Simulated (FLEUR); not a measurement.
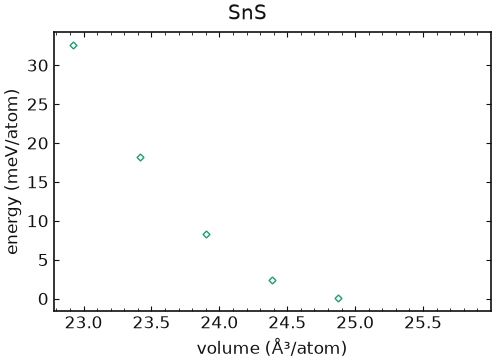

The plot gives the computed energy against volume for SnS, space group Fm-3m (No. 225).

The given structure:
```yaml
crystal:
  lattice:
    - [0.00000, 2.90000, 2.90000]
    - [2.90000, 0.00000, 2.90000]
    - [2.90000, 2.90000, 0.00000]
  atoms:
    - { symbol: Sn, position: [0.50000, 0.50000, 0.50000] }
    - { symbol: S, position: [0.00000, 0.00000, 0.00000] }
```

How it was computed, with FLEUR MaX-R8.1 (later development tree): all-electron LAPW DFT, no spin polarisation; energies at scaled volumes of the given cell, shape and fractions fixed, counted from the fit's minimum, third-order Birch-Murnaghan fit. Level: PBE.

- k mesh: 8×8×8
- occupations: Fermi–Dirac
- smearing width: 0.05 eV
- potentials: all electron
- program settings: basis FLAPW, kmax 4.38 1/bohr

The points at volume 25.36 Å³/atom and 25.85 Å³/atom are left out of the plot. What values does the calculation give there?

```tsv
volume (Å³/atom)	energy (meV/atom)
25.36	1.03
25.85	4.95
```
